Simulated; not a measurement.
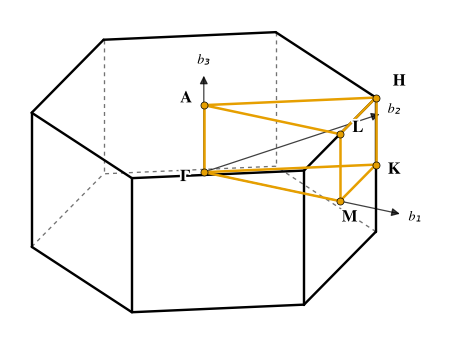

For CaMg2N2, the input geometry of an electronic-structure calculation (not necessarily at equilibrium): the first Brillouin zone and its special points. Symmetry computed with spglib at a tolerance of 0.002 Å; standard conventional cell.

Space group P-3m1, No. 164; a = 3.537 Å, b = 3.537 Å, c = 6.059 Å, α = 90.00°, β = 90.00°, γ = 120.00°.

Labels and path follow the convention of Hinuma et al. (2017), as computed by seekpath; the arrows show the directions of the reciprocal primitive vectors b₁, b₂, b₃, in which coordinates are given; lengths include the factor 2π.

Q: List the special points with their coordinates and distances from Γ.

A:
```tsv
point	k₁	k₂	k₃	length of k (1/Å)
Γ	0	0	0	0.000
A	0	0	1/2	0.519
K	1/3	1/3	0	1.184
H	1/3	1/3	1/2	1.293
M	1/2	0	0	1.026
L	1/2	0	1/2	1.149
```

Q: What is the zone's volume?

A: (2π)³ over the primitive cell's volume of 65.63 Å³: 3.78 Å⁻³.

The LDA single point behind this (5 atoms in its input) took 5.4 s (wall time) on one thread (processor not recorded). Command: `dft run input.yaml --threads 1 --pin off --max-ram 1228MiB --backend cpu --events-out ev --progress --plain --runs-dir out`. The program was a development build.
